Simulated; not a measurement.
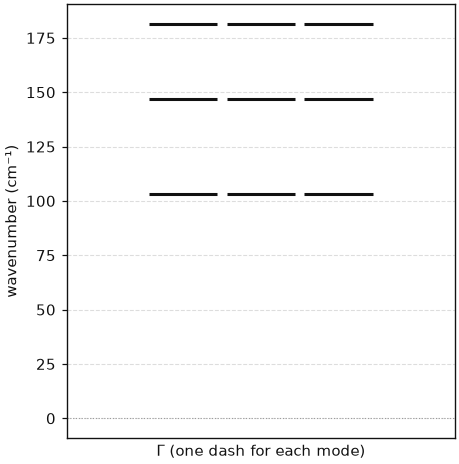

Zone-centre optical phonon frequencies (the three acoustic modes are left out) for FePt₃, space group Pm-3m (No. 221).

No frequency is imaginary, so the structure is stable to these displacements (zone-boundary modes weren't tested here). The highest mode lies at 181.4 cm⁻¹. The optical modes lie at 103.3 (×3), 146.9 (×3), 181.4 (×3) cm⁻¹.

How it was computed, with an electronic-structure code: harmonic phonon frequencies at the zone centre with atoms at rest in the given cell, without the long-range term of polar modes, the three translations left out, imaginary frequencies are negative; plane waves with PAW datasets, Γ-centred k mesh. Level: PBE, collinear spin. The state reached is ferromagnetic.

- wave cutoff: 420 eV
- k mesh: 12×12×12
- occupations: Gaussian
- smearing width: 0.2 eV
- pressure: 0 GPa
- phonon method: linear response

Structure:
```
Fe Pt
1.0
     3.91171    0.00000    0.00000
     0.00000    3.91171    0.00000
     0.00000    0.00000    3.91171
Fe Pt
1 3
Direct
  0.00000 0.00000 0.00000
  0.00000 0.50000 0.50000
  0.50000 0.00000 0.50000
  0.50000 0.50000 0.00000
```

Note: metal sensitive to the k mesh.

The PBE phonon run behind this took 12 min of wall time on 2 threads of Arm Neoverse N1, with a peak memory of 4.1 GiB. Launch command: `dft run input.yaml --threads 2 --pin off --max-ram 7168MiB --backend cpu --events-out ev --progress --plain --runs-dir out`. The host was shared with other jobs. The program was a development build.
